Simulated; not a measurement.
A periodic structure is given below.

```xyz
8
Lattice="3.9071 0.0000 0.0000 0.0000 3.9071 0.0000 0.0000 0.0000 8.0307" Properties=species:S:1:pos:R:3 pbc="T T T"
Ta    0.0000    0.0000    0.0000
Ni    0.0000    1.9535    2.0077
Ni    1.9535    0.0000    2.0077
Ni    1.9535    1.9535    0.0000
Ta    1.9535    1.9535    4.0153
Ni    1.9535    0.0000    6.0230
Ni    0.0000    1.9535    6.0230
Ni    0.0000    0.0000    4.0153
```

What would you see if this were drawn?

It has the composition TaNi$_{3}$. Symmetry: I4/mmm (No. 139), body-centred tetragonal lattice. One cell contains 2 Ta, 6 Ni, 8 atoms in all. The Ta atoms are each bonded to twelve Ni in a cuboctahedral arrangement at 2.76 to 2.80 Å. Ni is coordinated by eight Ni and four Ta in a cuboctahedral arrangement (2.76 to 2.80 Å to Ni, 2.76 to 2.80 Å to Ta). The bonds build a three-dimensional framework.

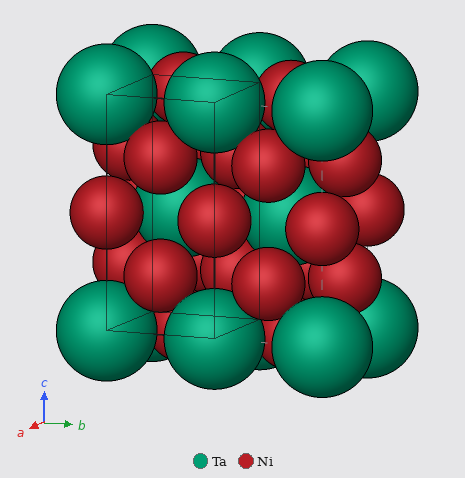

Shown here is a space-filling view of the crystal, taken slightly off an axis. One conventional unit cell is drawn solid; the view covers 1×2×1 cells. Colours: tantalum teal, nickel red.

The model was built from a structure as deposited in the Crystallography Open Database. The cell was then strained or its atoms displaced on purpose. A calculation with the program used it as input.

At this level of theory the cell isn't at rest (stretched, at -29 GPa), so its distances can differ from those at equilibrium, the more so the softer the solid.

The run behind this (4 atoms in its input) took 8.6 s of wall time on 2 threads of Arm Neoverse V1, with a peak memory of 0.52 GiB. The command was `dft run input.yaml --threads 2 --pin off --max-ram 6144MiB --backend cpu --events-out ev --progress --plain --runs-dir out`. The host was shared, and the program was a development build.
